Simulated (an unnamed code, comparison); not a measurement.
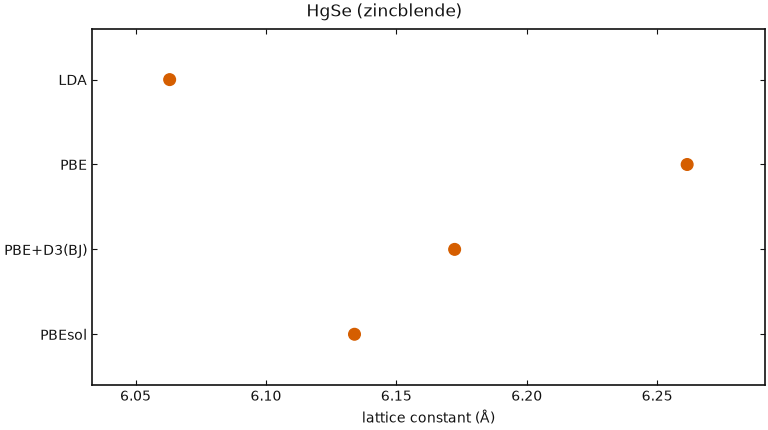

The plot gives the lattice constant a (F-43m, standard setting) of HgSe (zincblende), space group F-43m (No. 216) by several levels of theory; the measured value is left out.

Method: density functional and related methods for the ideal system with static nuclei, beside a published experiment (unnamed code).

| setting | value |
| --- | --- |
| measurement temperature | 293 K |

The measurement: literature experimental value.

Settings: LDA: 420 eV, k mesh 12×12×12, own relaxed cell; PBE: 420 eV, k mesh 12×12×12, own relaxed cell; PBE+D3(BJ): 420 eV, k mesh 12×12×12, own relaxed cell; PBEsol: 420 eV, k mesh 12×12×12, own relaxed cell.

What does the experiment give, and which level comes nearest?

Answer. The measured value is 6.085 Å. Nearest: LDA. From nearest to farthest: LDA 6.063 (−0.4 %); PBEsol 6.134 (+0.8 %); PBE+D3(BJ) 6.172 (+1.4 %); PBE 6.262 (+2.9 %) (values in Å). The measurement lies within the span of the levels: LDA falls short and PBE overshoots, the usual pattern of over- and underbinding.

Caveats: measured value quoted from an earlier experiment; about the measurement and the calculation: same cubic lattice constant of the zincblende phase, measured at 293 K against static nuclei; runs made as convergence tests (coarser mesh, lower cutoff, thinner slab) are left out here.

Notes kept with the whole set of runs made for this paper; some concern runs or levels that aren't shown here:
- Warning in the output of PBE, cutoff lowered to 240 eV probe on 6×6×6, PBE, cutoff lowered to 240 eV relax on 12×12×12, PBE, cutoff lowered to 240 eV tight on 12×12×12: Warning: basis.ecutwfc = 240 eV is below the records' recommended 420 eV, and the density's cutoff is lower with it unless basis.ecutrho_ratio is high enough to keep the records' density cutoff: compare with a run at a higher cutoff
- Cells, moduli and phonons were computed without spin-orbit coupling.
- The levels marked 'coarse k mesh' or 'cutoff lowered' are unconverged on purpose, to show what the saving costs.
- The runs used are flagged as follows: the cutoff lies below the one recommended for the datasets (PBE, cutoff lowered to 240 eV probe on 6×6×6, PBE, cutoff lowered to 240 eV relax on 12×12×12, PBE, cutoff lowered to 240 eV tight on 12×12×12).
- The levels differ in their occupations: smearing of 0.15 eV for PBE, coarse k mesh, PBE, PBEsol; smearing of 0.1 eV for PBE, cutoff lowered to 240 eV, LDA, PBE+D3(BJ).

Wall time of the runs with 2 atoms in the input, where recorded: PBE single point (2 runs), 1.1 to 1.6 s each; PBEsol cell relaxation, 8.8 s; PBE cell relaxation (7 runs), 4.6 s to 1.7 min each; PBE+D3(BJ) cell relaxation, 40 s; LDA cell relaxation, 49 s. They ran on one thread of AMD EPYC 9R14 (Zen 4) or Arm Neoverse V2 (where recorded). Launch command: `dft run input.yaml --threads 1 --pin off --max-ram 2560MiB --backend cpu --events-out ev --progress --plain --runs-dir out`. Each time covers all that its run computed. Some hosts were shared with other jobs. The unnamed code was a development build.
